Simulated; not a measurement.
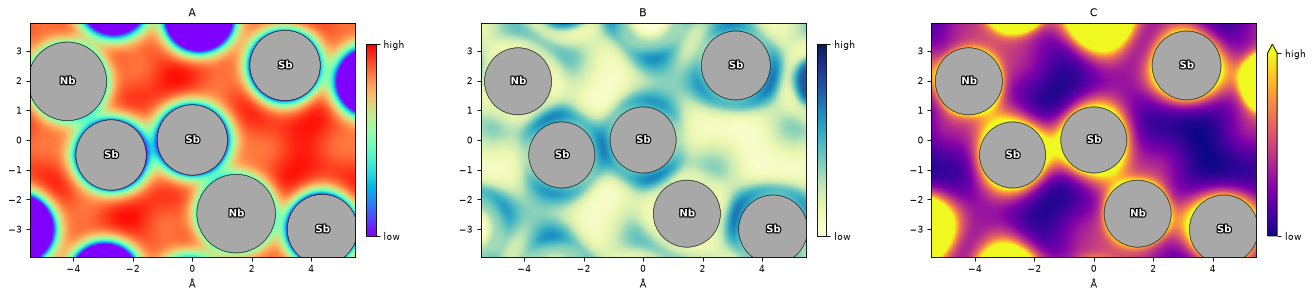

NbSb2: 3 fields on the (010) plane of the conventional cell, with unlabelled colour scales. Grey discs cover the atomic cores.

Space group C2/m; computed pressure about 5 GPa in this cell; the program warned that a starting moment wasn't kept.

Method: DFT, PAW plane waves, PBE, spin-orbit.

```
CELL_PARAMETERS angstrom
10.22968 0.00000 0.01851
0.00000 3.59984 0.00000
-4.15847 0.00000 7.16584
ATOMIC_POSITIONS crystal
Sb 0.14796 0.00000 0.03522
Sb 0.64796 0.50000 0.03522
Sb 0.35204 0.50000 0.96478
Sb 0.85204 0.00000 0.96478
Nb 0.34811 0.50000 0.31038
Nb 0.84811 0.00000 0.31038
Nb 0.15189 0.00000 0.68962
Nb 0.65189 0.50000 0.68962
Sb 0.09445 0.50000 0.38467
Sb 0.59445 0.00000 0.38467
Sb 0.40555 0.00000 0.61533
Sb 0.90555 0.50000 0.61533
```

### The panels show electron localisation function, electrostatic potential energy of an electron and valence pseudo-density in some order. Assign them.

Panel A: electrostatic potential energy of an electron (low next to the atoms, rising into the space between them). Panel B: electron localisation function. Panel C: valence pseudo-density. From the grid: Sb–Sb (2.78 Å): the density is about 0.42 e/Å³ at the midpoint; the ELF peaks at about 0.65 between the atoms. Nb–Sb (2.88 Å): ρ at the midpoint is about 0.34 e/Å³; the ELF peaks at about 0.65 between the atoms.

Cost: the run behind this (6 atoms in its input) needed 19 min on 2 threads of Arm Neoverse N1, with a peak memory of 1.3 GiB. Launch command: `dft run input.yaml --threads 2 --pin off --max-ram 2560MiB --backend cpu --events-out ev --progress --plain --runs-dir out`. The host was shared, so the time is rough. The program was a development build.
